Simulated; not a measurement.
**Geometry relaxation, with input and output: SrAl$_{2}$Si$_{2}$**

System: SrAl$_{2}$Si$_{2}$ (5 atoms in the cell).
Method: DFT, PBE, plane waves, PAW, no spin polarisation.

The structure derives from a Materials Project entry. Figures and captions count atoms from 1; the log counts them from 0 in places.

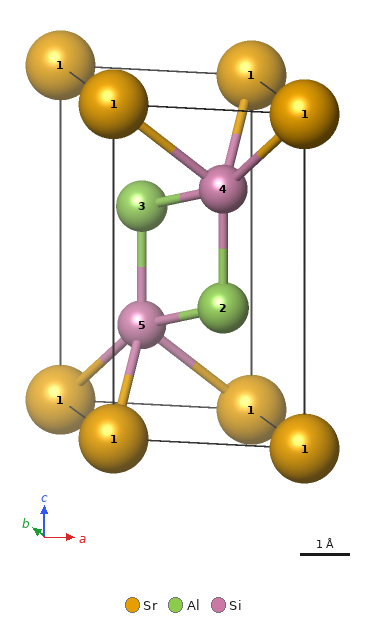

Fig. 1: The input geometry (ball-and-stick view of the cell of the calculation, seen slightly off an axis; atoms are numbered from 1 in the order of the input).

### Key numbers

```csv
quantity,value
outcome,converged
space group (tolerance 0.01 Å),P-3m1 (164)
electrons treated,24
free energy,−5892.1690 eV
Fermi energy,7.641 eV
gap on the k-point mesh,none (metallic)
pressure,6.56 GPa
final volume,103.69 Å³
largest force (length of the vector) at the end,0.010 eV/Å
final cell,"a = 4.111 Å, b = 4.111 Å, c = 7.086 Å, α = 90.00°, β = 90.00°, γ = 120.00°"
hardware,"1 thread of Arm Neoverse V1, 24 GiB of memory available, shared host"
wall time,6.4 s
peak memory,0.35 GiB
```

### Notes

Settings chosen away from the usual ones: volume x 0.91, shape and atoms relaxed. These settings are looser than, or depart from, a standard set-up, so the numbers are not reference values for this system. Results for this metal are sensitive to the k-point mesh.

### Input
```yaml
crystal:
  lattice:
    - [4.103854585, 0.0, 0.0]
    - [-2.0519272925, 3.5540423241, 0.0]
    - [0.0, 0.0, 7.1091501799]
  atoms:
    - { symbol: Sr, position: [0.0, 0.0, 0.0] }
    - { symbol: Al, position: [0.6666666667, 0.3333333333, 0.3723285752] }
    - { symbol: Al, position: [0.3333333333, 0.6666666667, 0.6276714248] }
    - { symbol: Si, position: [0.6666666667, 0.3333333333, 0.7271697754] }
    - { symbol: Si, position: [0.3333333333, 0.6666666667, 0.2728302246] }
basis:
  ecutwfc: 420
kpoints:
  mp_grid: { grid: [6, 6, 2] }
hamiltonian:
  xc: pbe
scf:
  occupations: { method: fermi_dirac, width: 0.15 }
output:
  forces: true
  stress: true
  eigenvalues: true
  write_density: true
  write_potential: true
  elf: true
  volumetric_format: npy
relax:
  adjacent_minimum: "off"
  f_tol: 0.01
  max_steps: 30
  cell: { stress_tol: 0.1, fix: [volume] }
```

Launched with:
```bash
dft run input.yaml --threads 1 --pin off --max-ram 2560MiB --backend cpu --events-out ev --progress --plain --runs-dir out
```

### Output
```
Engine: dft, aarch64-unknown-linux-gnu
Pseudopotentials: kind: paw
Pseudopotential: Sr, paw, valence charge 10, recommended cutoff 420 eV (normal), Sr.paw
Pseudopotential: Al, paw, valence charge 3, recommended cutoff 420 eV (normal), Al.paw
Pseudopotential: Si, paw, valence charge 4, recommended cutoff 420 eV (normal), Si.paw
Functional definition: PBE
  parameter kappa = 0.804
  parameter beta = 0.06672455060314922
  exchange = pbe_x(kappa = kappa, mu = beta*pi^2/3)
  correlation = pbe_c(beta = beta)
Crystal: 5 atoms, lattice volume = 103.689 Å³
Basis set: ecut = 420 eV, 2027 PW (Γ), exchange–correlation on 60×60×96 points (8 copies of the dense FFT grid, shifted against one another)
Bands: 17, of which v1, the nominal top of the filled ones, is band 12 counted from 1 (11 counted from 0)
Symmetry: 12 space group operations
Space group: P-3m1 (ITA 164), of the structure as read, at distance tolerance 4.7e-5 Å
k-points: 14 of 72
Non-local potential: Sr, projectors of the file, l = 0: 3, l = 1: 2, l = 2: 2
Non-local potential: Al, projectors of the file, l = 0: 2, l = 1: 2, l = 2: 1
Non-local potential: Si, projectors of the file, l = 0: 2, l = 1: 2, l = 2: 2
PAW form: soft (Blöchl's): semilocal exchange-correlation on the pseudo side does not see the compensation charge
PAW one-centre angular grid: Sr, 110 points (default); XC on 64 Gauss nodes
PAW one-centre angular grid: Al, 110 points (default); XC on 64 Gauss nodes
PAW one-centre angular grid: Si, 110 points (default); XC on 64 Gauss nodes
Initial density: superposition of atomic densities (neutral atoms: chi_scale 0, normalization atom), corrected by the library's trained network
Initial wavefunctions: pseudopotential atomic-orbital guess
Functional: x = pbe(κ = 0.804, μ = 0.2195149727645171), c = pbe(β = 0.06672455060314922)
SCF iter   1: F=—  HF=-5892.166809 eV  |F-HF|=—  |Δ(HF+E_count)|=         —  Δρ=1.45e-3  dr2=7.71e-3  ethr=1.77e-3  ⟨swp⟩=7.8  Hψ=1643  notcnv=0
preconditioner: auto → Kerker (q_TF=auto, 2.138 Å⁻¹)  [metal: Δε(μ)=0.171 eV  Ē_g=10.181 eV  σ=0.150 eV  W_gap=0.27  n_scr=22 (ndim 8)  ℏωp=17.1 eV  f_vac=0.000  D(μ)=0.98/eV (n_scr^D=2)]
SCF iter   2: F=—  HF=-5892.167145 eV  |F-HF|=—  |Δ(HF+E_count)|=   3.36e-4  Δρ=8.23e-4  dr2=1.52e-3  ethr=3.21e-5  ⟨swp⟩=2.0  Hψ=455  notcnv=0
SCF iter   3: F=—  HF=-5892.167014 eV  |F-HF|=—  |Δ(HF+E_count)|=   1.31e-4  Δρ=2.69e-4  dr2=3.13e-4  ethr=6.33e-6  ⟨swp⟩=2.1  Hψ=347  notcnv=0
SCF iter   4: F=—  HF=-5892.166959 eV  |F-HF|=—  |Δ(HF+E_count)|=   5.42e-5  Δρ=8.96e-5  dr2=4.56e-5  ethr=1.30e-6  ⟨swp⟩=2.1  Hψ=306  notcnv=0
SCF iter   5: F=—  HF=-5892.166916 eV  |F-HF|=—  |Δ(HF+E_count)|=   4.38e-5  Δρ=2.25e-5  dr2=2.51e-6  ethr=1.90e-7  ⟨swp⟩=2.1  Hψ=290  notcnv=0
SCF iter   6: F=-5892.166915 eV  HF=-5892.166915 eV  |F-HF|=1.22e-8  |Δ(HF+E_count)|=   9.23e-8  Δρ=5.15e-6  dr2=7.19e-8  ethr=4.17e-10  ⟨swp⟩=10.2  Hψ=2130  notcnv=0
SCF 1 converged in 6 iterations: F = -5892.166915 eV  dr2 = 7.19e-8
  greatest PAW one-centre occupation: 0.987 electrons in one spin orbital (limit 2), on the Sr atom at site 0 (counted from 0), in its partial waves of l = 0
relax step   1: F+E_penalty+E_count = -5892.16691541 eV  Δ(F+E_penalty+E_count) = +0.000e0 eV  max|allowed force component| = 1.328e-1 eV/Å  Δτ_max = 0.0000 Å  P = +6.777 GPa  Ω = 103.689 Å³  fix = [volume]  reactions: volume +6.777 GPa  (6 SCF iters, dr2 threshold 1.00e-7 eV, accepted)
Initial density: handed on by an earlier stage of this run
Initial wavefunctions: those handed on with the density
iter 1 solved again at ethr=1.57e-5 eV; its pass at ethr=3.10e-3 eV (dr2=3.78e-3 eV) is discarded
SCF iter   1: F=—  HF=-5892.169669 eV  |F-HF|=—  |Δ(HF+E_count)|=         —  Δρ=7.14e-4  dr2=3.62e-3  ethr=1.57e-5  ⟨swp⟩=2.0  Hψ=1590  notcnv=0
preconditioner: auto → Kerker (q_TF=auto, 2.138 Å⁻¹)  [metal: Δε(μ)=0.226 eV  Ē_g=10.182 eV  σ=0.150 eV  W_gap=0.35  n_scr=22 (ndim 8)  ℏωp=17.1 eV  f_vac=0.000  D(μ)=0.95/eV (n_scr^D=2)]
SCF iter   2: F=—  HF=-5892.169245 eV  |F-HF|=—  |Δ(HF+E_count)|=   4.24e-4  Δρ=3.92e-4  dr2=1.16e-3  ethr=1.51e-5  ⟨swp⟩=1.1  Hψ=240  notcnv=0
SCF iter   3: F=—  HF=-5892.169015 eV  |F-HF|=—  |Δ(HF+E_count)|=   2.30e-4  Δρ=8.23e-5  dr2=4.55e-5  ethr=4.82e-6  ⟨swp⟩=1.8  Hψ=270  notcnv=0
SCF iter   4: F=—  HF=-5892.168968 eV  |F-HF|=—  |Δ(HF+E_count)|=   4.72e-5  Δρ=3.12e-5  dr2=1.90e-6  ethr=1.90e-7  ⟨swp⟩=2.1  Hψ=302  notcnv=0
SCF iter   5: F=-5892.168968 eV  HF=-5892.168968 eV  |F-HF|=3.07e-9  |Δ(HF+E_count)|=   2.47e-7  Δρ=6.46e-6  dr2=8.53e-8  ethr=2.08e-9  ⟨swp⟩=12.4  Hψ=2143  notcnv=0
SCF 2 converged in 5 iterations: F = -5892.168968 eV  dr2 = 8.53e-8
relax step   2: F+E_penalty+E_count = -5892.16896771 eV  Δ(F+E_penalty+E_count) = -2.052e-3 eV  max|allowed force component| = 9.583e-3 eV/Å  Δτ_max = 0.0153 Å  P = +6.560 GPa  Ω = 103.689 Å³  energy of the carried Pulay correction = +1.103e-17 eV  fix = [volume]  reactions: volume +6.560 GPa  (5 SCF iters, dr2 threshold 5.00e-7 eV, accepted)
Initial wavefunctions: pseudopotential atomic-orbital guess (no wavefunctions were taken with the density)
iter 1 solved again at ethr=2.48e-6 eV; its pass at ethr=3.10e-3 eV (dr2=5.95e-4 eV) is discarded
SCF iter   1: F=—  HF=-5892.168998 eV  |F-HF|=—  |Δ(HF+E_count)|=         —  Δρ=8.63e-6  dr2=9.49e-8  ethr=2.48e-6  ⟨swp⟩=3.3  Hψ=2295  notcnv=0
eigensolver tolerance schedule: the retry pair's looser diagonalisation over-reported the residual by 6273.60 of it (diagonalisation noise at an unbounded share of the residual, at the tolerance the schedule requests for it); recorded, not acted on — ethr = c·dr2/N_el stays at c = 1.0e-1
preconditioner: auto → Kerker (q_TF=auto, 2.138 Å⁻¹)  [metal: Δε(μ)=0.210 eV  Ē_g=10.179 eV  σ=0.150 eV  W_gap=0.33  n_scr=22 (ndim 8)  ℏωp=17.1 eV  f_vac=0.000  D(μ)=0.95/eV (n_scr^D=2)]
SCF iter   2: F=—  HF=-5892.168969 eV  |F-HF|=—  |Δ(HF+E_count)|=   2.90e-5  Δρ=5.02e-6  dr2=5.10e-8  ethr=3.95e-10  ⟨swp⟩=4.1  Hψ=658  notcnv=0
SCF iter   3: F=—  HF=-5892.168969 eV  |F-HF|=—  |Δ(HF+E_count)|=   3.13e-8  Δρ=2.28e-6  dr2=1.43e-8  ethr=2.13e-10  ⟨swp⟩=2.0  Hψ=336  notcnv=0
SCF iter   4: F=—  HF=-5892.168969 eV  |F-HF|=—  |Δ(HF+E_count)|=   2.69e-9  Δρ=8.15e-7  dr2=6.35e-10  ethr=5.95e-11  ⟨swp⟩=2.6  Hψ=360  notcnv=0
SCF iter   5: F=-5892.168969 eV  HF=-5892.168969 eV  |F-HF|=1.00e-11  |Δ(HF+E_count)|=  5.98e-10  Δρ=1.11e-7  dr2=1.19e-11  ethr=1.00e-12  ⟨swp⟩=8.1  Hψ=1437  notcnv=0
SCF 3 converged in 5 iterations: F = -5892.168969 eV  dr2 = 1.19e-11
relax step   3: F+E_penalty+E_count = -5892.16896921 eV  Δ(F+E_penalty+E_count) = -1.495e-6 eV  max|allowed force component| = 9.594e-3 eV/Å  Δτ_max = 0.0000 Å  P = +6.560 GPa  Ω = 103.689 Å³  fix = [volume]  reactions: volume +6.560 GPa  stress off target by 4.44e-3 GPa on what of the cell is left free  SCF on the basis re-selected at this cell (its energy is not comparable with the rows above)  (5 SCF iters)
```

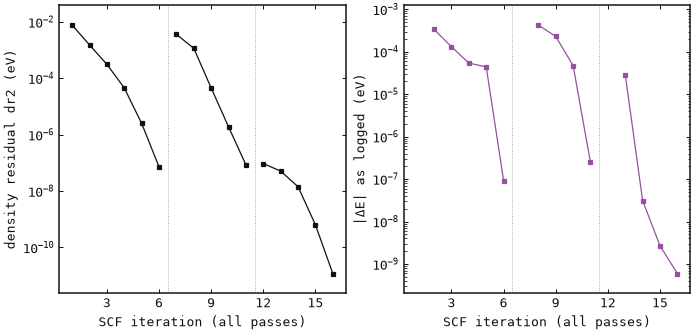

Fig. 2: Convergence of the self-consistent field: density residual dr2 and size of the energy change against the SCF iteration. The dotted lines part the SCF passes of the relaxation: geometry steps, rejected trials and re-solves on a re-selected basis. The passes take 6, 5 and 5 iterations.

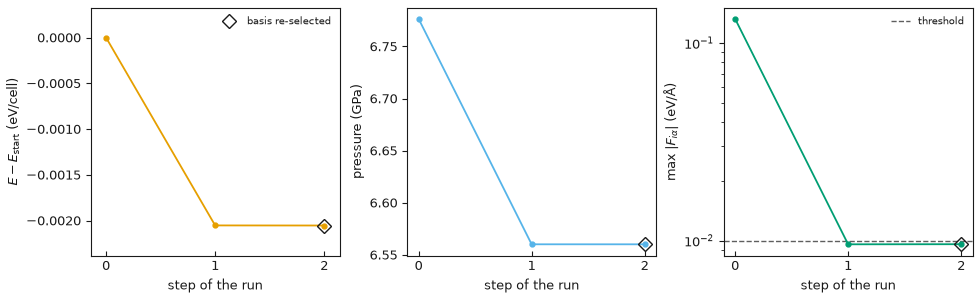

Fig. 3: Progress of the relaxation, step by step (the first geometry is step 0 here and step 1 in the log).

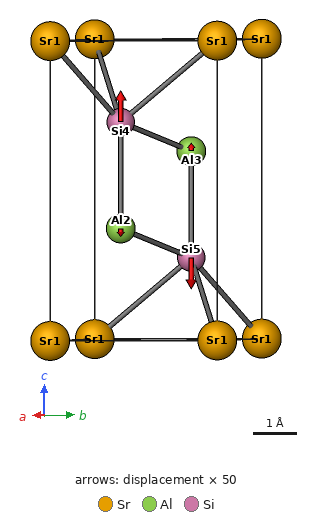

Fig. 4: The starting structure with the displacements (without the part carried along by the change of the cell) as red arrows, magnified 50 times (ball-and-stick view of the cell of the calculation, seen at an oblique angle). The largest moves relative to the cell, 0.015 Å, are those of Si4 and Si5. By element the largest moves are Si 0.015 Å, Al 0.004 Å. Sr stays in place. The drawn cell changes at constant volume: a = b 4.104 → 4.111 Å (+0.2 %), c 7.109 → 7.086 Å (−0.3 %). Among the contacts that change: Al2–Si4 2.523 → 2.534 Å, Sr1–Si4 3.062 → 3.051 Å, Al2–Si5 2.473 → 2.479 Å. The space group stays P-3m1 (No. 164). After 1 geometry step the energy has fallen by 2.1 meV per cell of the calculation. The largest force component goes from 0.13 to 0.0096 eV/Å. The pressure goes from 6.78 to 6.56 GPa. A last SCF at the same geometry on a re-selected plane-wave basis shifts the energy by next to nothing (0.0 meV per cell of the calculation). (Atoms are counted from 1 in the order of the input.)

```
basis re-selected at this cell: Δ(F+E_penalty+E_count) = -1.495e-6 eV, ΔP = -0.000 GPa vs the last step (what re-selecting the basis moved, of the pressure what is left beyond the Pulay correction that the steps carried, after the strain that the cell walked since its last selection, with what the two solves' SCF thresholds leave and, on support functions, any second-order correction that the steps lacked; it is no measure of the basis error at this ecutwfc). This SCF's stress stands 4.44e-3 GPa from its target on what of the cell is left free (relax.cell.stress_tol is 1.00e-1 GPa) and its largest allowed force component is 9.59e-3 eV/Å (relax.f_tol is 1.00e-2 eV/Å): within both
SCF converged after 5 iterations
Free energy (F): -5892.168969 eV
Harris-Foulkes:  -5892.168969 eV  (|F-HF|=1.00e-11)
Internal energy: -5892.095888 eV  (E = F + TS)
E sigma→0 (E₀):  -5892.132429 eV
Entropy (-TS):   -0.073081 eV (-14.616 meV/atom)
Fermi energy:    7.641251 eV
--- Per-component energies (eV) ---
  E_band       = -54.742034
  E_kinetic    = 376.409491
  E_local      = -753.503958  (includes V_loc(G=0)·N_el)
  E_nonlocal   = 276.149328
  E_hartree    = 207.842893
  E_xc         = -365.313604
  E_vxc        = -316.328591  (∫ρ·V_xc dr)
  E_paw        = -4655.332598  (= ΣΔE_a)
  E_vpaw       = -53.154082  (= ΣTr[D̂ρ^β])
  E_aug_tail   = 0.000007  (compensation charges beyond the density's cutoff)
  E_ewald      = -978.347447
  E_smearing   = -0.073081  (= −TS)
  E_closure    = 0.000000  (closes the sum)
  Σ components = -5892.168969   (vs F -5892.168969, Δ=0.00e0)
--- Forces (eV/Å), atoms counted from 1 ---
  atom   1  Sr    -0.00000000     0.00000000     0.00000000
  atom   2  Al    -0.00000000    -0.00000000     0.00959390
  atom   3  Al     0.00000000     0.00000000    -0.00959390
  atom   4  Si    -0.00000000    -0.00000000    -0.00860397
  atom   5  Si     0.00000000     0.00000000     0.00860397
  max |Σ_I F_I| component: 2.78e-17 eV/Å
--- Stress (GPa, compression-positive) ---
        6.557852      -0.000000      -0.000000
        0.000000       6.557852       0.000000
       -0.000000       0.000000       6.564517
  P = ⅓ Tr σ = 6.5601 GPa (65.601 kbar)
--- Band table (eV; the first three rows and the last of 14) ---
  k-point 0: bands = ["-27.1230", "-9.3726", "-9.1212", "-9.1212", "-2.9689", "-0.4873", "2.7120", "6.2570", "6.2570", "7.6956", "7.9509", "7.9509", "8.7740", "8.9900", "9.9399", "9.9399", "10.3798"]
  k-point 1: bands = ["-27.1230", "-9.3778", "-9.1212", "-9.1212", "-2.6748", "-1.2004", "4.3570", "5.4737", "6.5482", "6.5482", "7.2259", "7.2259", "8.2720", "9.5524", "9.5524", "9.9925", "11.6856"]
  k-point 2: bands = ["-27.1182", "-9.3503", "-9.2037", "-9.1384", "-2.6678", "-0.3299", "3.0634", "4.5339", "5.9291", "6.2660", "7.3343", "7.4859", "8.6419", "9.6560", "10.3294", "10.4801", "10.6591"]
  k-point 13: bands = ["-27.1012", "-9.3378", "-9.3378", "-9.2723", "-0.3537", "-0.3537", "2.5590", "2.5590", "3.5469", "4.7473", "5.8805", "5.8805", "9.2752", "9.2752", "11.0790", "12.0647", "12.7061"]
--- Relaxed structure (2 steps of the walk, 2 accepted, 1 SCFs on fresh bases) ---
  F+E_penalty+E_count = -5892.16896921 eV   max|allowed force component| = 9.594e-3 eV/Å   (the final SCF, on the basis selected at the relaxed cell)
  cell:  # Å, volume = 103.6889 Å³
    - [4.110630064374024, 8.972643814691795e-34, -8.671686864881839e-19]
    - [-2.055315032187012, 3.559910061307967, 4.335843432440927e-19]
    - [-1.5022053768762776e-18, 1.5543404637696582e-33, 7.085733719508993]
  atoms:
    - { symbol: Sr, position: [-8.302159224816325e-35, 2.1675937074151062e-35, 0.0] }
    - { symbol: Al, position: [0.6666666666666666, 0.3333333333333333, 0.37175485922208135] }
    - { symbol: Al, position: [0.3333333333333333, 0.6666666666666666, 0.6282451407779186] }
    - { symbol: Si, position: [0.6666666666666666, 0.3333333333333333, 0.7293235653467874] }
    - { symbol: Si, position: [0.3333333333333333, 0.6666666666666666, 0.2706764346532126] }
```

### Trajectory as extended XYZ (Å, eV, eV/Å), 3 frames, from step=1 to step=3
```
5
Lattice="4.1039 0.0000 0.0000 -2.0519 3.5540 0.0000 0.0000 0.0000 7.1091" Properties=species:S:1:pos:R:3:forces:R:3 step=1 energy=-5892.16691 pressure_GPa=6.78
Sr    0.0000    0.0000    0.0000    0.0000   0.0000   0.0000
Al    2.0519    1.1847    2.6469    0.0000   0.0000  -0.0186
Al    0.0000    2.3694    4.4622    0.0000   0.0000   0.0186
Si    2.0519    1.1847    5.1696    0.0000   0.0000   0.1328
Si    0.0000    2.3694    1.9396    0.0000   0.0000  -0.1328
5
Lattice="4.1106 0.0000 0.0000 -2.0553 3.5599 0.0000 0.0000 0.0000 7.0857" Properties=species:S:1:pos:R:3:forces:R:3 step=2 energy=-5892.16897 pressure_GPa=6.56
Sr    0.0000    0.0000    0.0000    0.0000   0.0000   0.0000
Al    2.0553    1.1866    2.6342    0.0000   0.0000   0.0096
Al    0.0000    2.3733    4.4516    0.0000   0.0000  -0.0096
Si    2.0553    1.1866    5.1678    0.0000   0.0000  -0.0086
Si    0.0000    2.3733    1.9179    0.0000   0.0000   0.0086
5
Lattice="4.1106 0.0000 0.0000 -2.0553 3.5599 0.0000 0.0000 0.0000 7.0857" Properties=species:S:1:pos:R:3:forces:R:3 step=3 energy=-5892.16897 pressure_GPa=6.56
Sr    0.0000    0.0000    0.0000    0.0000   0.0000   0.0000
Al    2.0553    1.1866    2.6342    0.0000   0.0000   0.0096
Al    0.0000    2.3733    4.4516    0.0000   0.0000  -0.0096
Si    2.0553    1.1866    5.1678    0.0000   0.0000  -0.0086
Si    0.0000    2.3733    1.9179    0.0000   0.0000   0.0086
```
